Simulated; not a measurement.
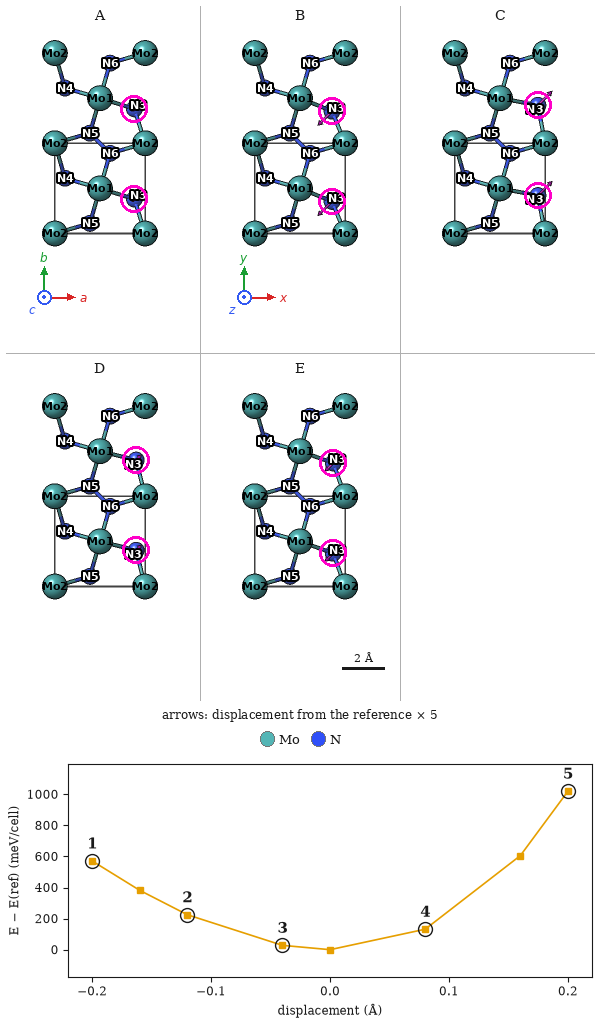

Energy scan for crystalline MoN2 (P4/mbm), in which N3 (one in each cell of 6 atoms) is moved along Cartesian [1 1 0], all else fixed. The frames are shuffled; the numbered points of the plot belong to them. Style: ball-and-stick. Shown: the cell of the calculation, repeated 1 × 2 × 2 with one cell outlined, along the c axis. The ringed atoms are those of the scanned coordinate. Purple arrows: displacements from the reference.

Theory: DFT PBE, scalar-relativistic, plane waves, PAW. (plane-wave cutoff 420 eV; k-point mesh 12 × 12 × 18; occupations gaussian; smearing width 0.15 eV; no spin polarisation). Energies (free energies at the smearing named) are counted from the relaxed crystal.

Question: Which frame belongs to which numbered point?

Answer: Point 1 is frame B (the displacement −0.20 Å, 571 meV/cell); 2 is frame E (the displacement −0.12 Å, 225 meV/cell); 3 is frame A (the displacement −0.04 Å, 28 meV/cell); 4 is frame D (the displacement 0.08 Å, 132 meV/cell); 5 is frame C (the displacement 0.20 Å, 1020 meV/cell). Of the computed points the lowest is at the displacement 0.00 Å, 0 meV/cell. The end points stand at 571 meV/cell (−0.20 Å) and 1020 meV/cell (0.20 Å). A fit over the points gives a curvature at zero of about 38 eV/Å². The well is lopsided: at ±0.20 Å the energy is 1.8 times higher on the positive side. At the highest point the shortest interatomic distance is 1.17 Å, against 1.37 Å in the reference. The distortion takes the space group from P4/mbm to Amm2.

Timing: 8 of the runs behind this (PBE single point; inputs of 6 atoms) took 15 to 36 s of wall time each (median 27 s), on one thread of Intel Xeon 6975P-C (Granite Rapids). Launch command: `dft run input.yaml --threads 1 --pin off --max-ram 2560MiB --backend cpu --events-out ev --progress --plain --runs-dir out`. The hosts were shared with other jobs. The program was a development build.
